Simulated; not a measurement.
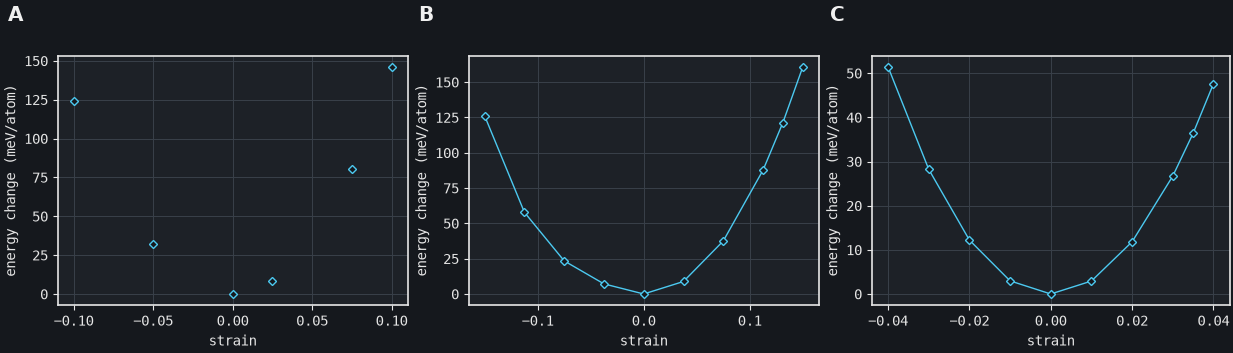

Each panel shows the energy change against strain for one of these solids: ScAl, Cmcm (No. 63), 19.7 Å³/atom, strain pattern [1, -1, 0, 0, 0, 0]; Ta, Fm-3m (No. 225), 18.2 Å³/atom, strain pattern [0, 0, 1, 0, 0, 0]; TaN, P-6m2 (No. 187), 10.8 Å³/atom, strain pattern [1, -1, 0, 0, 0, 0].

Computed with an electronic-structure code: homogeneous strain of a crystal along one Voigt pattern with engineering shear, fractional coordinates fixed, by plane-wave density functional theory with PAW datasets, free energies less that of the undisturbed cell, pressure positive in compression; scalar-relativistic. Level: PBEsol, no spin polarisation.

> Which panel belongs to which solid?

A is ScAl (energy change from 0 meV/atom to 146 meV/atom); B is Ta (energy change from 0 meV/atom to 161 meV/atom); C is TaN (energy change from 0.00 meV/atom to 51.44 meV/atom).

For TaN, limits of the calculation: reference crystal is not relaxed.

Time and hardware: 26 of the runs behind this (PBEsol single point) needed 8.5 to 72 s of wall time each (median 48 s), on 1 to 2 threads of various AMD EPYC, Arm Neoverse and Intel Xeon processors. The hosts were shared with other jobs. The program was a development build.
